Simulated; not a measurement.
# Single-point calculation of P

P (Imma, 2 atoms in the cell), computed with DFT r2SCAN, scalar-relativistic, plane waves, PAW, no spin polarisation.

The structure derives from a Materials Project entry. It belongs to a series of runs on one base structure; here: strain -0.015 along x and y, +0.000 along z, atoms carried along. Figures and captions count atoms from 1; the log counts them from 0 in places.

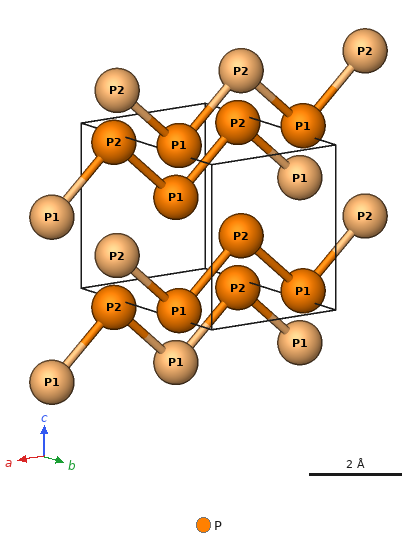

Figure 1. The input geometry (ball-and-stick view of the cell 2 times as large as that of the calculation, set on its symmetry axes, seen at an oblique angle; neighbours outside the cell are drawn fainter; atoms are numbered from 1 in the order of the input). Near neighbours in the crystal (not all of them lie inside the picture): P has 2 P at 2.22 Å.

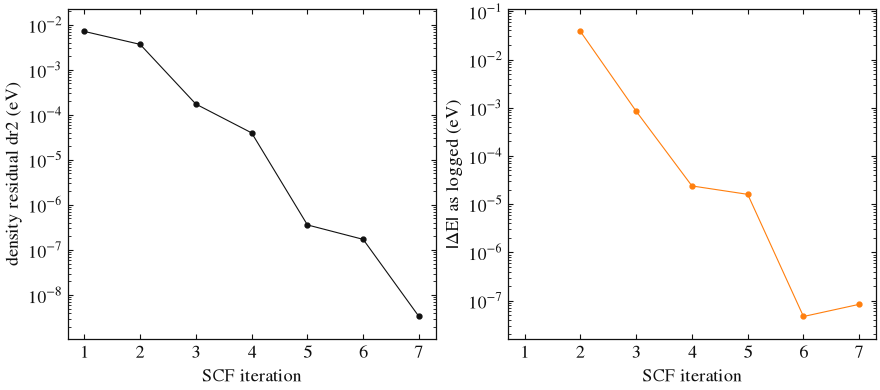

Figure 2. Convergence of the self-consistent field: density residual dr2 and size of the energy change against the SCF iteration. The residual falls at every step.

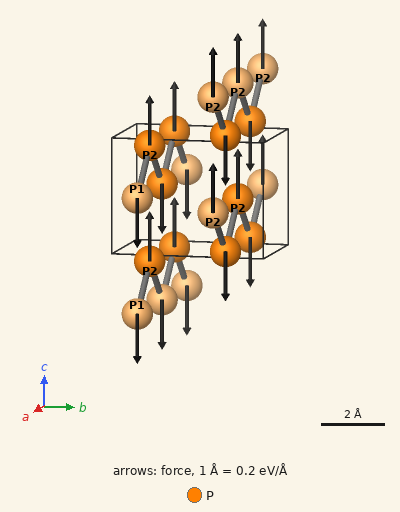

Figure 3. Forces on the atoms as black arrows (ball-and-stick view of the cell 2 times as large as that of the calculation, set on its symmetry axes, seen slightly off an axis; neighbours outside the cell are drawn fainter; atoms are numbered from 1 in the order of the input). The largest act on P1, P2 (0.32 eV/Å). The geometry is not a stationary point of this energy.

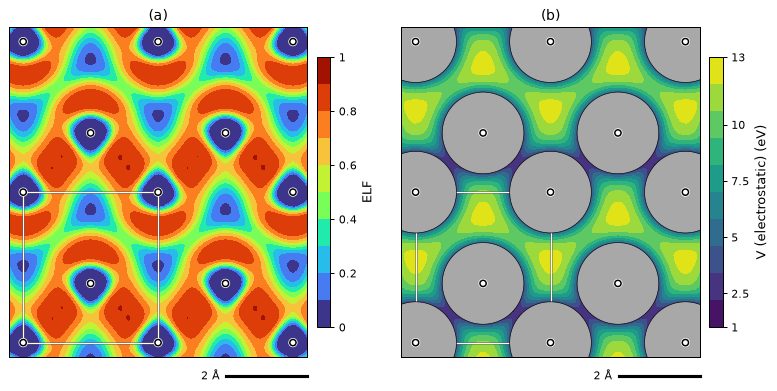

Figure 4. (a) ELF; (b) electrostatic potential (local pseudopotential plus Hartree) felt by an electron on the (010) plane of the conventional cell. Circles mark the nuclei in the plane (P). Grey discs, where drawn, cover atomic cores. The section cuts through P sites. Outside the cores the potential energy rises away from the atoms and is highest about 1.7 Å from the nearest atoms; outside the discs it spans about 11 eV, and its zero is arbitrary. The plotted fields are those of the smooth pseudo-waves, so they aren't physical inside the PAW spheres.

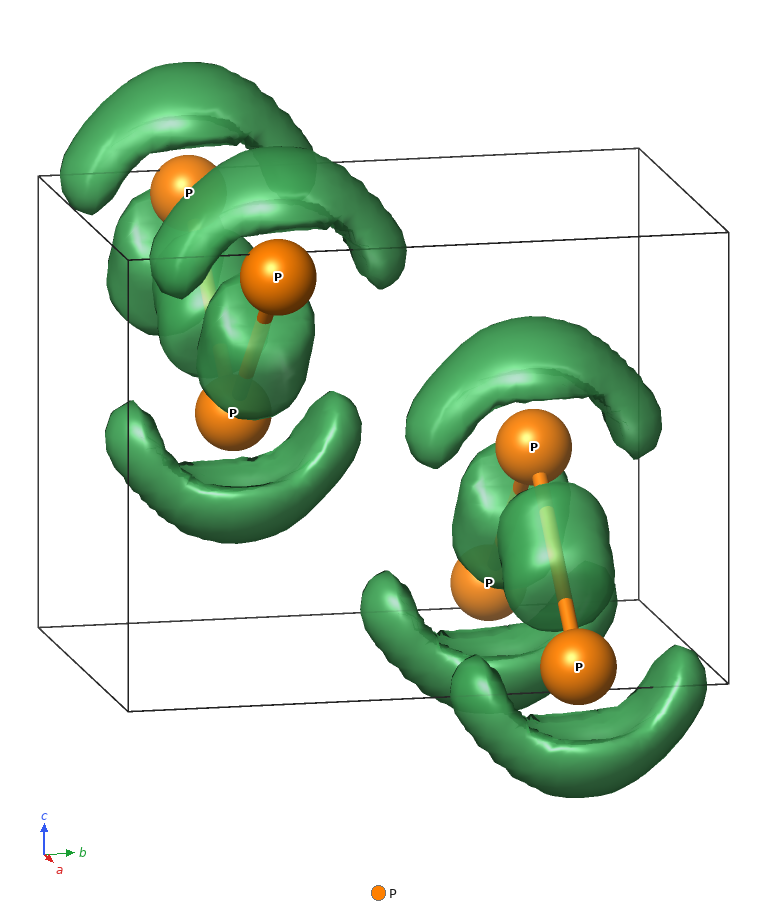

Figure 5. Isosurface of the ELF at 0.8 (green), seen slightly off an axis. Only the valence region is drawn (cores and ρ < 0.01 e/Å³ removed). Sticks mark near contacts. The outline is the cell set on symmetry axes.

The input that produced these results follows, with the program's output.

The input
```yaml
crystal:
  lattice:
    - [-1.6661373925, 2.4774375617, 1.8589441358]
    - [1.6661373925, -2.4774375617, 1.8589441358]
    - [1.6661373925, 2.4774375617, -1.8589441358]
  atoms:
    - { symbol: P, position: [0.80330911, 0.05330911, 0.75] }
    - { symbol: P, position: [0.19669089, 0.94669089, 0.25] }
basis:
  ecutwfc: 500
kpoints:
  mp_grid: { grid: [18, 18, 18] }
hamiltonian:
  xc: r2scan
scf:
  occupations: { method: gaussian, width: 0.15 }
output:
  forces: true
  stress: true
  eigenvalues: true
  write_density: true
  write_potential: true
  elf: true
  volumetric_format: npy
```

Command:
```bash
dft run input.yaml --threads 1 --pin off --max-ram 2560MiB --backend cpu --events-out ev --progress --plain --runs-dir out
```

Output
```
Engine: dft, x86_64-unknown-linux-gnu
Pseudopotentials: kind: paw
Pseudopotential: P, paw, valence charge 5, recommended cutoff 500 eV (meta_gga), P.paw
Functional definition: r2SCAN
  parameter k0 = 0.174
  parameter k1 = 0.065
  parameter a1 = 4.9479
  exchange = r2scan_x(k0 = k0, k1 = k1, a1 = a1)
  correlation = r2scan_c
Crystal: 2 atoms, lattice volume = 30.693 Å³
Basis set: ecut = 500 eV, 785 PW (Γ), exchange–correlation on 108×108×108 points (64 copies of the dense FFT grid, shifted against one another)
Bands: 9, of which v1, the nominal top of the filled ones, is band 5 counted from 1 (4 counted from 0)
Symmetry: 8 space group operations
Space group: Imma (ITA 74), of the structure as read, at distance tolerance 3.1e-5 Å
k-points: 865 of 5832
Non-local potential: P, projectors of the file, l = 0: 2, l = 1: 2, l = 2: 2
PAW form: soft (Blöchl's): semilocal exchange-correlation on the pseudo side does not see the compensation charge
PAW frozen core: P, regenerated for the run's functional (the file was generated under x = pbe(κ = 0.804, μ = 0.2195149727645171), c = pbe(β = 0.06672455060314922))
PAW one-centre angular grid: P, 302 points (default); XC on 160 Gauss nodes
Initial density: superposition of atomic densities (neutral atoms: chi_scale 0, normalization atom), corrected by the library's trained network
Initial wavefunctions: pseudopotential atomic-orbital guess
Functional: x = r2scan, c = r2scan; τ floored in thin density (d = 2e-4 eV/Å³)
SCF iter   1: F=—  HF=-1518.073694 eV  |F-HF|=—  |Δ(HF+E_count)|=         —  Δρ=5.86e-3  dr2=7.09e-3  dr2_τ=1.39e-2  ethr=1.77e-3  ⟨swp⟩=6.5  Hψ=68347  notcnv=0
preconditioner: auto → none  [metal: Δε(μ)=0.009 eV  Ē_g=11.846 eV  σ=0.150 eV  W_gap=0.03  n_scr=4 (ndim 8)  ℏωp=21.2 eV  f_vac=0.000  D(μ)=0.22/eV (n_scr^D=0)  sad-step TF]
SCF iter   2: F=—  HF=-1518.111884 eV  |F-HF|=—  |Δ(HF+E_count)|=   3.82e-2  Δρ=4.18e-3  dr2=3.66e-3  dr2_τ=5.55e-5  ethr=7.09e-5  ⟨swp⟩=2.0  Hψ=22087  notcnv=0
SCF iter   3: F=—  HF=-1518.112728 eV  |F-HF|=—  |Δ(HF+E_count)|=   8.45e-4  Δρ=6.54e-4  dr2=1.73e-4  dr2_τ=8.75e-6  ethr=3.66e-5  ⟨swp⟩=2.0  Hψ=12119  notcnv=0
SCF iter   4: F=—  HF=-1518.112704 eV  |F-HF|=—  |Δ(HF+E_count)|=   2.39e-5  Δρ=4.43e-4  dr2=3.97e-5  dr2_τ=3.10e-6  ethr=1.73e-6  ⟨swp⟩=2.4  Hψ=11794  notcnv=0
SCF iter   5: F=—  HF=-1518.112720 eV  |F-HF|=—  |Δ(HF+E_count)|=   1.60e-5  Δρ=3.49e-5  dr2=3.60e-7  dr2_τ=3.32e-8  ethr=3.97e-7  ⟨swp⟩=2.3  Hψ=12122  notcnv=0
SCF iter   6: F=—  HF=-1518.112720 eV  |F-HF|=—  |Δ(HF+E_count)|=   4.69e-8  Δρ=2.64e-5  dr2=1.72e-7  dr2_τ=3.91e-9  ethr=1.00e-9  ⟨swp⟩=13.2  Hψ=66521  notcnv=0
SCF iter   7: F=-1518.112721 eV  HF=-1518.112721 eV  |F-HF|=1.97e-9  |Δ(HF+E_count)|=   8.39e-8  Δρ=3.70e-6  dr2=3.34e-9  dr2_τ=8.56e-11  ethr=1.00e-9  ⟨swp⟩=9.0  Hψ=43713  notcnv=0
SCF 1 converged in 7 iterations: F = -1518.112721 eV  dr2 = 3.34e-9
  greatest PAW one-centre occupation: 0.806 electrons in one spin orbital (limit 2), on the P atom at site 1 (counted from 0), in its partial waves of l = 0
SCF converged after 7 iterations
Free energy (F): -1518.112721 eV
Harris-Foulkes:  -1518.112721 eV  (|F-HF|=1.97e-9)
Internal energy: -1518.110345 eV  (E = F + TS)
E sigma→0 (E₀):  -1518.111533 eV
Entropy (-TS):   -0.002376 eV (-1.188 meV/atom)
Fermi energy:    10.850098 eV
--- Per-component energies (eV) ---
  E_band       = 31.794584
  E_kinetic    = 142.886666
  E_local      = -66.250192  (includes V_loc(G=0)·N_el)
  E_nonlocal   = 66.311462
  E_hartree    = 15.285545
  E_xc         = -117.906864
  E_vxc        = -132.205436  (∫ρ·V_xc dr)
  E_paw        = -1151.468770  (= ΣΔE_a)
  E_vpaw       = -15.643371  (= ΣTr[D̂ρ^β])
  E_aug_tail   = 0.000001  (compensation charges beyond the density's cutoff)
  E_vtau       = 6.124704  (kinetic-family band-sum trace: ∫τ·v_τ [+ j·A + Jᵃ·Aᵃ] dr)
  E_ewald      = -406.786509
  E_core_change = -0.181684  (= ΣΔE_core)
  E_smearing   = -0.002376  (= −TS)
  E_closure    = -0.000000  (closes the sum)
  Σ components = -1518.112721   (vs F -1518.112721, Δ=0.00e0)
--- Forces (eV/Å), atoms counted from 1 ---
  atom   1  P      0.00000000    -0.00000000    -0.32201229
  atom   2  P      0.00000000     0.00000000     0.32201229
  max |Σ_I F_I| component: 0.00e0 eV/Å
--- Stress (GPa, compression-positive) ---
        6.717936       0.000000      -0.000000
        0.000000       5.786844      -0.000000
       -0.000000      -0.000000       3.121557
  P = ⅓ Tr σ = 5.2088 GPa (52.088 kbar)
--- Band table (eV; the first three rows and the last of 865) ---
  k-point 0: bands = ["-6.8445", "7.2372", "7.7445", "7.9238", "8.1608", "12.2360", "13.4237", "15.1346", "16.1872"]
  k-point 1: bands = ["-6.7879", "6.9495", "7.2114", "7.8795", "8.7277", "12.2823", "13.6555", "14.8796", "16.1002"]
  k-point 2: bands = ["-6.6184", "5.8321", "7.1436", "7.7133", "9.2811", "12.3769", "14.1544", "14.2661", "15.7690"]
  k-point 864: bands = ["-3.0746", "1.6050", "2.3447", "4.8903", "5.2664", "10.9391", "17.9359", "20.0877", "20.2781"]
```

Summary

```csv
quantity,value
outcome,converged
space group (tolerance 0.01 Å),Imma (74)
electrons treated,10
free energy,−1518.1127 eV
Fermi energy,10.850 eV
gap on the k-point mesh,none (metallic)
pressure,5.21 GPa
largest force (length of the vector),0.322 eV/Å
hardware,"1 thread of Intel Xeon @ 2.50GHz (Skylake/Cascade Lake), 192 GiB of memory available, shared host"
wall time,61 s
peak memory,0.7 GiB
```
